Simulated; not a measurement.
Run report: TiSi$_{2}$, geometry relaxation (part 2 of 2)

The same run, continued: TiSi$_{2}$ (Fddd, 6 atoms in the cell); DFT r2SCAN, scalar-relativistic, plane waves, PAW, no spin polarisation; cutoff 500 eV, 10×10×10 k-mesh, Gaussian smearing of 0.1 eV. The structure derives from an entry of the Crystallography Open Database. It belongs to a series of runs on one base structure; here: volume × 1.03, shape and atoms relaxed.

Geometry of the input (Å; fractional positions):
```
0.0000  4.1567  4.3003
2.4140  0.0000  4.3003
2.4140  4.1567  0.0000
Ti 0.7500  0.7500  0.7500
Ti 0.5000  0.5000  0.5000
Si 0.0873  0.4127  0.0873
Si 0.4127  0.0873  0.4127
Si 0.1627  0.8373  0.1627
Si 0.8373  0.1627  0.8373
```

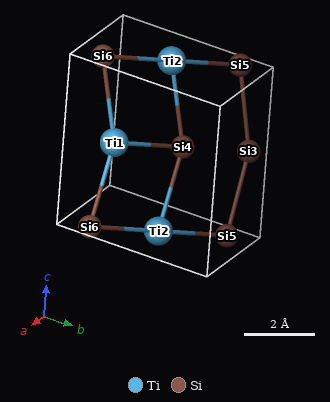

The geometry at step 3 of the log (ball-and-stick view of the reduced cell, seen slightly off an axis; atoms are numbered from 1 in the order of the input).

```
basis re-selected at this cell: Δ(F+E_penalty+E_count) = -6.904e-6 eV, ΔP = +0.000 GPa vs the last step (what re-selecting the basis moved, of the pressure what is left beyond the Pulay correction that the steps carried, after the strain that the cell walked since its last selection, with what the two solves' SCF thresholds leave and, on support functions, any second-order correction that the steps lacked; it is no measure of the basis error at this ecutwfc). This SCF's stress stands 4.01e-2 GPa from its target on what of the cell is left free (relax.cell.stress_tol is 1.00e-1 GPa) and its largest allowed force component is 1.96e-3 eV/Å (relax.f_tol is 1.00e-2 eV/Å): within both
SCF converged after 4 iterations
Free energy (F): -7568.153652 eV
Harris-Foulkes:  -7568.153652 eV  (|F-HF|=4.55e-9)
Internal energy: -7568.143297 eV  (E = F + TS)
E sigma→0 (E₀):  -7568.148474 eV
Entropy (-TS):   -0.010355 eV (-1.726 meV/atom)
Fermi energy:    12.260106 eV
--- Per-component energies (eV) ---
  E_band       = -261.698756
  E_kinetic    = 716.179321
  E_local      = -2046.265509  (includes V_loc(G=0)·N_el)
  E_nonlocal   = 110.996899
  E_hartree    = 887.552078
  E_xc         = -397.763390
  E_vxc        = -474.377903  (∫ρ·V_xc dr)
  E_paw        = -4191.022365  (= ΣΔE_a)
  E_vpaw       = -370.221119  (= ΣTr[D̂ρ^β])
  E_aug_tail   = 0.000214  (compensation charges beyond the density's cutoff)
  E_vtau       = 26.885064  (kinetic-family band-sum trace: ∫τ·v_τ [+ j·A + Jᵃ·Aᵃ] dr)
  E_ewald      = -2647.007900
  E_core_change = -0.812646  (= ΣΔE_core)
  E_smearing   = -0.010355  (= −TS)
  E_closure    = -0.000000  (closes the sum)
  Σ components = -7568.153652   (vs F -7568.153652, Δ=0.00e0)
--- Forces (eV/Å), atoms counted from 1 ---
  atom   1  Ti    -0.00000000     0.00000000     0.00000000
  atom   2  Ti     0.00000000    -0.00000000     0.00000000
  atom   3  Si     0.00000000     0.00196289     0.00000000
  atom   4  Si    -0.00000000    -0.00196289    -0.00000000
  atom   5  Si    -0.00000000    -0.00196289     0.00000000
  atom   6  Si     0.00000000     0.00196289    -0.00000000
  max |Σ_I F_I| component: 1.39e-17 eV/Å
--- Stress (GPa, compression-positive) ---
       -4.083293       0.000000      -0.000000
        0.000000      -4.023935       0.000000
       -0.000000       0.000000      -4.022339
  P = ⅓ Tr σ = -4.0432 GPa (-40.432 kbar)
--- Band table (eV; the first three rows and the last of 171) ---
  k-point 0: bands = ["-46.4968", "-46.4703", "-21.8034", "-21.8013", "-21.7242", "-21.7101", "-21.6937", "-21.6843", "-0.9268", "5.3139", "6.2041", "6.6057", "6.9894", "8.3037", "8.3215", "9.5396", "9.8945", "9.9259", "10.2447", "10.7071", "11.3007", "14.4525", "15.4941", "15.7009", "15.7568", "15.8453"]
  k-point 1: bands = ["-46.4963", "-46.4708", "-21.8037", "-21.8002", "-21.7266", "-21.7101", "-21.6933", "-21.6844", "-0.8179", "5.1418", "5.7109", "6.5251", "7.2948", "8.2359", "8.5215", "9.4861", "9.7578", "9.9239", "10.7226", "10.7878", "11.2729", "14.3483", "15.4262", "15.4691", "15.7038", "15.8034"]
  k-point 2: bands = ["-46.4949", "-46.4722", "-21.8061", "-21.7957", "-21.7335", "-21.7097", "-21.6928", "-21.6841", "-0.4975", "4.7416", "4.8764", "6.4485", "7.2954", "8.0969", "9.0198", "9.1079", "10.1722", "10.3176", "10.9942", "11.0500", "11.5186", "14.0399", "15.1107", "15.2179", "15.3609", "15.4544"]
  k-point 170: bands = ["-46.4834", "-46.4834", "-21.7760", "-21.7760", "-21.7483", "-21.7483", "-21.6893", "-21.6893", "1.0920", "1.0920", "6.9964", "6.9964", "7.1194", "7.1194", "9.1631", "9.1631", "10.4809", "10.4809", "11.2334", "11.2334", "13.0969", "13.0969", "15.5624", "15.5624", "15.7509", "15.7509"]
--- Relaxed structure (3 steps of the walk, 3 accepted, 1 SCFs on fresh bases) ---
  F+E_penalty+E_count = -7568.15365188 eV   max|allowed force component| = 1.963e-3 eV/Å   (the final SCF, on the basis selected at the relaxed cell)
  cell:  # Å, volume = 86.3015 Å³
    - [0.0, 4.165690627503446, 4.2889904229697615]
    - [2.415162252727158, 0.0, 4.2889904229697615]
    - [2.415162252727158, 4.165690627503446, 0.0]
  atoms:
    - { symbol: Ti, position: [0.7499999999999999, 0.7499999999999999, 0.7500000000000001] }
    - { symbol: Ti, position: [0.5, 0.4999999999999999, 0.5] }
    - { symbol: Si, position: [0.08755642082121651, 0.41244357917878344, 0.08755642082121654] }
    - { symbol: Si, position: [0.4124435791787835, 0.08755642082121645, 0.4124435791787835] }
    - { symbol: Si, position: [0.16244357917878355, 0.8375564208212163, 0.16244357917878355] }
    - { symbol: Si, position: [0.8375564208212165, 0.16244357917878338, 0.8375564208212165] }
```

Trajectory as extended XYZ (Å, eV, eV/Å), 4 frames, from step=1 to step=4:
```
6
Lattice="0.0000 4.1567 4.3003 2.4140 0.0000 4.3003 2.4140 4.1567 0.0000" Properties=species:S:1:pos:R:3:forces:R:3 step=1 energy=-7568.15253 pressure_GPa=-4.18
Ti    3.6210    6.2351    6.4504    0.0000   0.0000   0.0000
Ti    2.4140    4.1567    4.3003    0.0000   0.0000   0.0000
Si    1.2070    0.7260    2.1501    0.0000   0.0169   0.0000
Si    1.2070    3.4307    2.1501    0.0000  -0.0169   0.0000
Si    2.4140    1.3524    4.3003    0.0000  -0.0169   0.0000
Si    2.4140    6.9611    4.3003    0.0000   0.0169   0.0000
6
Lattice="0.0000 4.1702 4.2863 2.4140 0.0000 4.2863 2.4140 4.1702 0.0000" Properties=species:S:1:pos:R:3:forces:R:3 step=2 energy=-7568.15350 pressure_GPa=-4.00
Ti    3.6211    6.2553    6.4295    0.0000   0.0000   0.0000
Ti    2.4140    4.1702    4.2863    0.0000   0.0000   0.0000
Si    1.2070    0.7303    2.1432    0.0000   0.0015   0.0000
Si    1.2070    3.4399    2.1432    0.0000  -0.0015   0.0000
Si    2.4140    1.3548    4.2863    0.0000  -0.0015   0.0000
Si    2.4140    6.9856    4.2863    0.0000   0.0015   0.0000
6
Lattice="0.0000 4.1657 4.2890 2.4152 0.0000 4.2890 2.4152 4.1657 0.0000" Properties=species:S:1:pos:R:3:forces:R:3 step=3 energy=-7568.15365 pressure_GPa=-4.04
Ti    3.6227    6.2485    6.4335    0.0000   0.0000   0.0000
Ti    2.4152    4.1657    4.2890    0.0000   0.0000   0.0000
Si    1.2076    0.7295    2.1445    0.0000   0.0019   0.0000
Si    1.2076    3.4362    2.1445    0.0000  -0.0019   0.0000
Si    2.4152    1.3534    4.2890    0.0000  -0.0019   0.0000
Si    2.4152    6.9780    4.2890    0.0000   0.0019   0.0000
6
Lattice="0.0000 4.1657 4.2890 2.4152 0.0000 4.2890 2.4152 4.1657 0.0000" Properties=species:S:1:pos:R:3:forces:R:3 step=4 energy=-7568.15365 pressure_GPa=-4.04
Ti    3.6227    6.2485    6.4335    0.0000   0.0000   0.0000
Ti    2.4152    4.1657    4.2890    0.0000   0.0000   0.0000
Si    1.2076    0.7295    2.1445    0.0000   0.0020   0.0000
Si    1.2076    3.4362    2.1445    0.0000  -0.0020   0.0000
Si    2.4152    1.3534    4.2890    0.0000  -0.0020   0.0000
Si    2.4152    6.9780    4.2890    0.0000   0.0020   0.0000
```

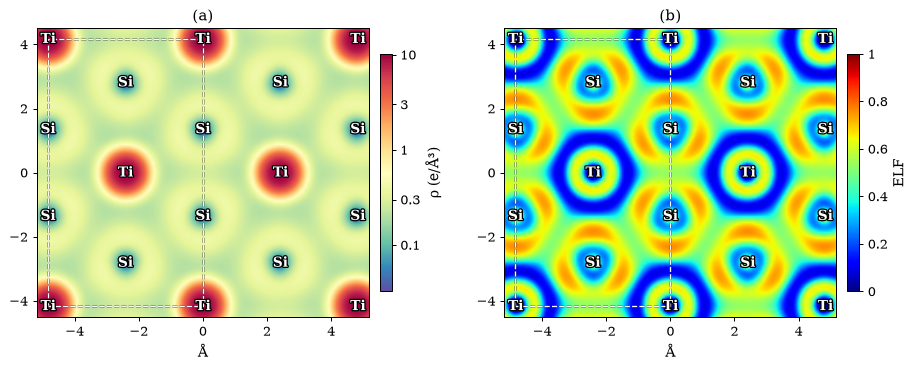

(a) valence pseudo-density; (b) electron localisation function on the (001) plane of the conventional cell. Atoms in the plane: Ti and Si. Ti–Si (2.77 Å): ρ at the midpoint is about 0.26 e/Å³; the ELF is about 0.40 at the midpoint. Ti–Si (2.81 Å): ρ is about 0.23 e/Å³ halfway; the ELF is about 0.40 at the midpoint. Away from the nuclei the density in this plane falls to 0.2 e/Å³ at its lowest. The strong features right at Ti lie inside the PAW spheres (semicore, d or f shells) and say nothing about bonding. The plotted fields are those of the smooth pseudo-waves, so they aren't physical inside the PAW spheres.

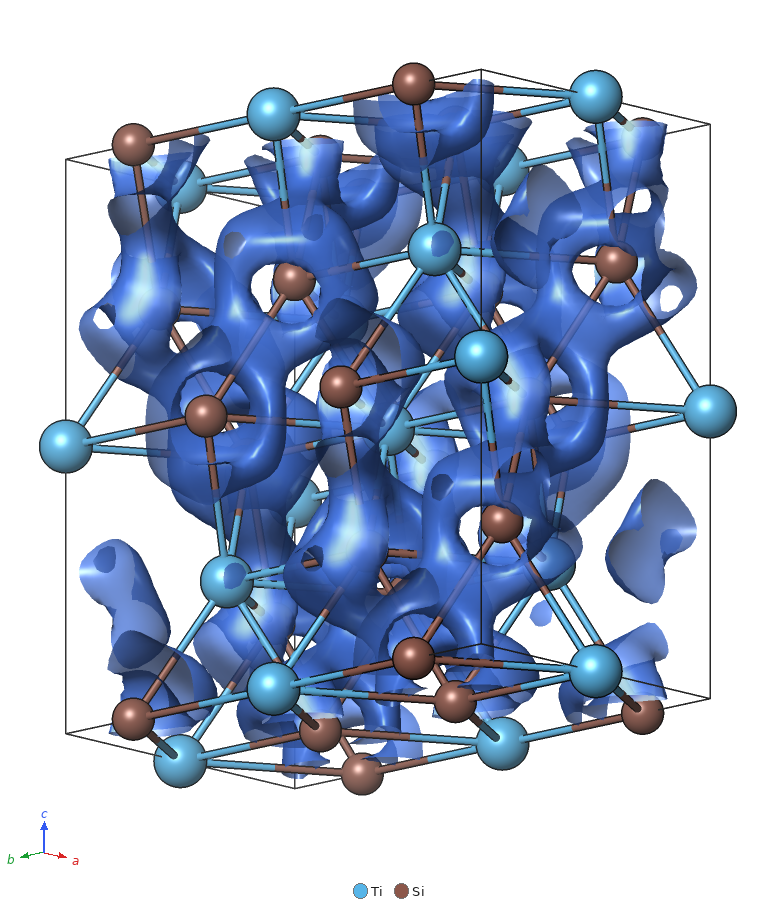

Isosurface of the ELF at 0.65 (blue), seen at an oblique angle. Core shells and regions of very low density are left out. Sticks mark near contacts. The outline is the cell set on symmetry axes. Values along some short contacts: Ti–Si (2.57 Å): the ELF is about 0.40 at the midpoint.

Results in brief:

```tsv
quantity	value
outcome	converged
space group (tolerance 0.01 Å)	Fddd (70)
electrons treated	40
free energy	−7568.1537 eV
Fermi energy	12.260 eV
gap on the k-point mesh	none (metallic)
pressure	−4.04 GPa
final volume	86.30 Å³
largest force (length of the vector) at the end	0.002 eV/Å
final cell	a = 5.979 Å, b = 4.922 Å, c = 4.815 Å, α = 75.75°, β = 52.93°, γ = 51.31°
wall time	2 min (CPU time 4 min)
peak memory	0.93 GiB
```

Hardware: 2 threads of Arm Neoverse V1. The host was shared, and the program was a development build.
